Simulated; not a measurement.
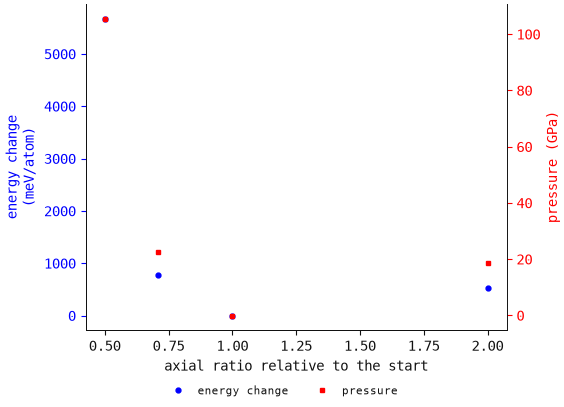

Plotted: energy change and pressure against relative axial ratio for Al, space group Im-3m (No. 229).

Cell as given: a = 2.762 Å, b = 2.762 Å, c = 2.762 Å, α = 109.47°, β = 109.47°, γ = 109.47°; 1 atom.

How it was computed, with an electronic-structure code: deformation of a crystal at fixed volume, lengths along the axis scaled against those across it, fractional coordinates fixed, by plane-wave density functional theory with PAW datasets, free energies less that of the undisturbed cell, pressure positive in compression; scalar-relativistic. Level: r2SCAN, no spin polarisation.

wave cutoff 500 eV; k mesh 30×30×30; occupations Gaussian; smearing width 0.15 eV; k shift (0, 0, 0) (mesh steps); start relaxed; path trigonal; axis direction (0.5774, 0.5774, 0.5774) (Cartesian unit vector).

Tabulate the plotted points.

| axial ratio relative to the start | energy change (meV/atom) | pressure (GPa) |
| --- | --- | --- |
| 0.50 | 5672 | 105 |
| 0.71 | 775 | 23 |
| 1.00 | 0 | 0 |
| 2.00 | 521 | 19 |

Timing: 4 of the runs behind this (r2SCAN single point) took 10 to 70 s of wall time each, on one thread of Arm Neoverse V1. Launch command: `dft run input.yaml --threads 1 --pin off --max-ram 2560MiB --backend cpu --events-out ev --progress --plain --runs-dir out`. The hosts were shared with other jobs. The program was a development build.
